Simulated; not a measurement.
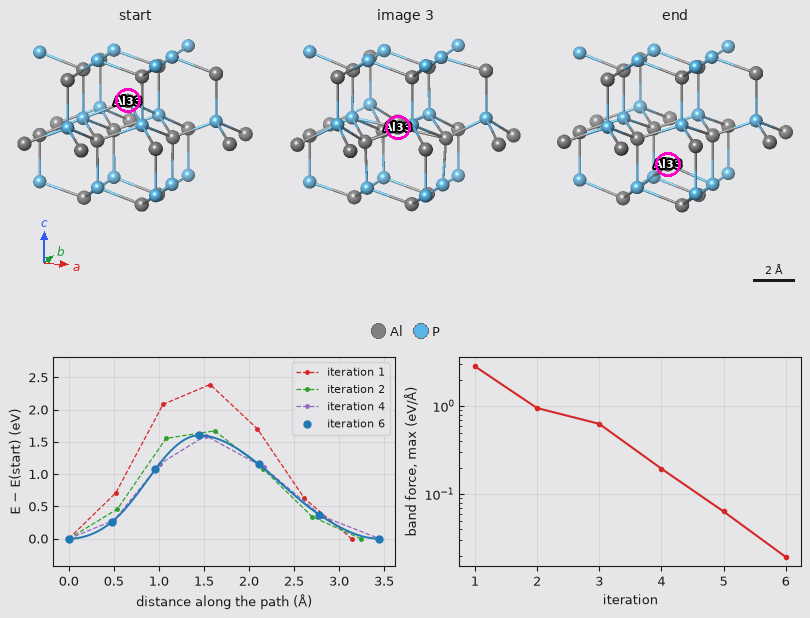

A nudged-elastic-band calculation for a defect cell of composition Al17P16 (33 atoms in the cell). Images are numbered from 0 (start) to 6 (end). The plot follows the band through its iterations. Style: ball-and-stick. Shown: the atoms within 5.8 Å of the middle of the path, slightly off an axis. The moving atom is ringed, with any periodic copies. Bonds to atoms that aren't drawn are left out.

Computed with DFT PBEsol, scalar-relativistic, plane waves, PAW. Settings: plane-wave cutoff 420 eV; k-point mesh 2 × 2 × 2; Gaussian smearing 0.02 eV; 5 movable images; climbing image.

Question: Did the band converge, and can the barrier be trusted?

Answer: The run is converged, with reservations. The band converged in 6 iterations. The largest component of the band force went from 2.8 to 0.019 eV/Å. The climbing image converged on the top of the path. Its curvatures weren't checked. The first iteration put the highest image at 2.39 eV. The barrier is about 1.60 eV in both directions, with image 3 at the top; the ends have the same energy.

Limits of the set-up: the k-point mesh is coarse for a cell with partly filled bands; the periodic images lie only 7.7 Å apart, so the values are limited by the cell's size.

Cost: 5.2 min on 4 threads of Intel(R) Xeon(R) Platinum 8375C CPU @ 2.90GHz (Ice Lake) (shared host), peak memory 3 GiB.
